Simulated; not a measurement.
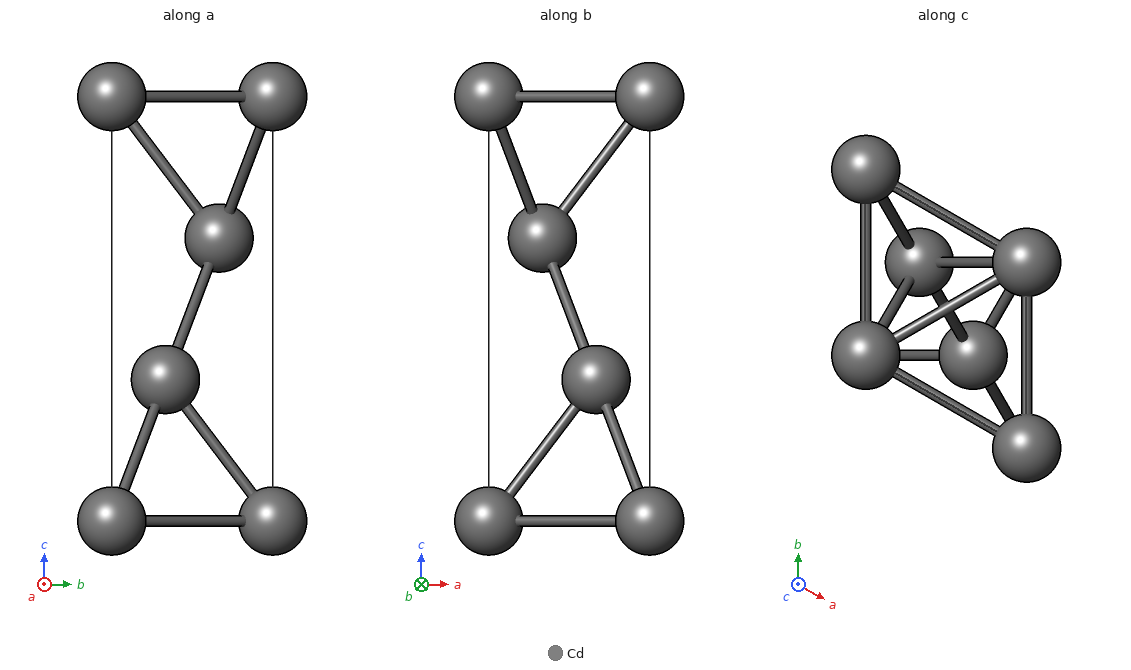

A ball-and-stick rendering, viewed along the a axis, along the b axis and along the c axis. Atoms at the boundary of the conventional unit cell (the box) are drawn once for each face, edge or corner they touch.

Lattice parameters: a = 3.17 Å, b = 3.17 Å, c = 7.25 Å, α = 90.00°, β = 90.00°, γ = 120.00°.

Contacts drawn as bonds: Cd–Cd up to 3.40 Å (cut-off distances).

The composition is Cd.

State the lattice type.

Rhombohedral (trigonal R) lattice; the crystal system is trigonal.

Which space group does it belong to?

R-3m (No. 166), with Cd on 3a.

What extended units do the bonds make?

The bonds build a three-dimensional framework.

The structure was taken from a structure listed in the Materials Project. Earlier steps of the study may have refined or changed the cell and positions. A calculation with the program used it as input.

The PBE+D3(BJ)+ATM single point behind this took 1.9 s on one thread (processor not recorded). The command was `dft run input.yaml --threads 1 --pin off --max-ram 1331MiB --backend cpu --events-out ev --progress --plain --runs-dir out`. The program was a development build.
